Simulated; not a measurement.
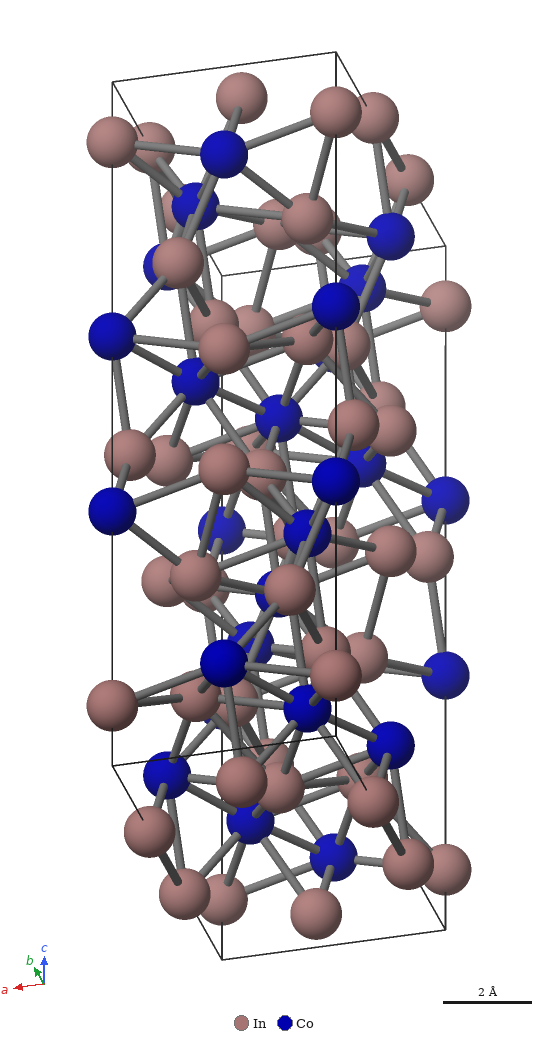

Ball-and-stick drawing of the structure, looking from a general direction. Thin lines show the conventional unit cell, with boundary atoms drawn in all their periodic places.

Caption:

- The material is In2Co.
- The lattice is face-centred orthorhombic and the space group Fddd (No. 70).
- In the cell are 32 In, 16 Co, which makes 16 formula units.
- Taking every contact within bonding distance, one finds In 5 to 6 (mean 5.5) and Co 10.

The initial geometry was a structure as deposited in the Crystallography Open Database. Earlier steps of the study may have refined or changed the cell and positions. It was run through an electronic-structure code as a DFT input.

Run time: the PBE single point behind this (12 atoms in its input) needed 35 s on 4 threads of AMD EPYC 9R45 (Zen 5), with a peak memory of 1.3 GiB. The host was shared with other jobs. The program was a development build.
